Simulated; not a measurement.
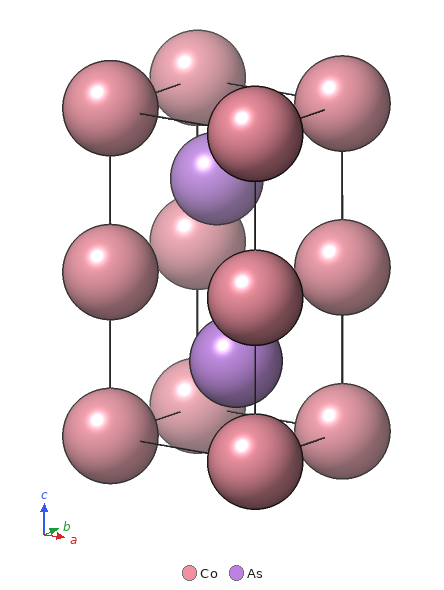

We look at a spheres-only model of the crystal slightly off an axis. The lines enclose the conventional unit cell; boundary atoms appear with their images. Cell: a = 3.53 Å, b = 3.53 Å, c = 4.98 Å, α = 90.00°, β = 90.00°, γ = 120.00°.

The initial geometry was a structure as deposited in the Crystallography Open Database. Earlier steps of the study may have refined or changed the cell and positions. It went into a calculation with the program.

> Describe the crystal.

Composition: CoAs. The symmetry is that of P6_3/mmc (No. 194), on a primitive hexagonal lattice. This arrangement goes by the name nickel arsenide (NiAs) type. The cell has 4 atoms, namely 2 Co, 2 As. Each Co atom is coordinated by six As and two Co in a distorted cubic arrangement (about 2.4 Å to As, 2.5 Å to Co). Each As atom has six Co in a distorted trigonal prismatic arrangement at about 2.4 Å around it.

Level of theory and settings: DFT r2SCAN, scalar-relativistic, plane waves, PAW, an energy cutoff of 500 eV, k-points about 0.16 Å⁻¹ apart, Gaussian smearing of 0.1 eV, no spin polarisation (a spin-restricted run, not always the ground state).

> What does the calculation say: metal or gapped?

No gap: in this calculation bands cross the Fermi level.

> How are the electrons shared out in a Bader analysis?

Co +0.17 e; As -0.17 e.

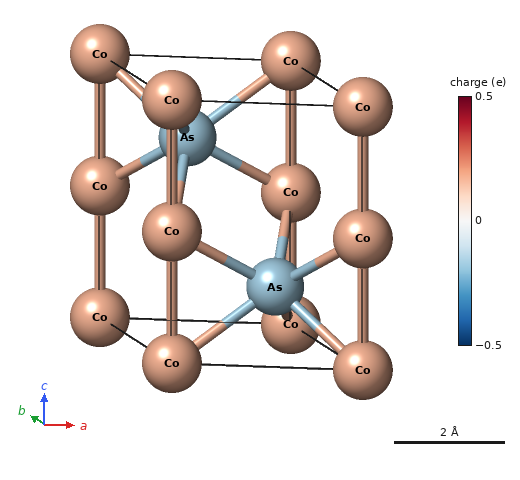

The atoms coloured by those charges. The run's cell of 4 atoms is drawn, so axes and origin can differ from the first picture.

> Is this the optimised geometry for these settings?

Yes. All forces vanish to within 0.01 eV/Å. The pressure is 0.0 GPa, close to zero.

Time and hardware: the r2SCAN single point behind this (4 atoms in its input) took 6.5 min on one thread (processor not recorded). The program was a development build.
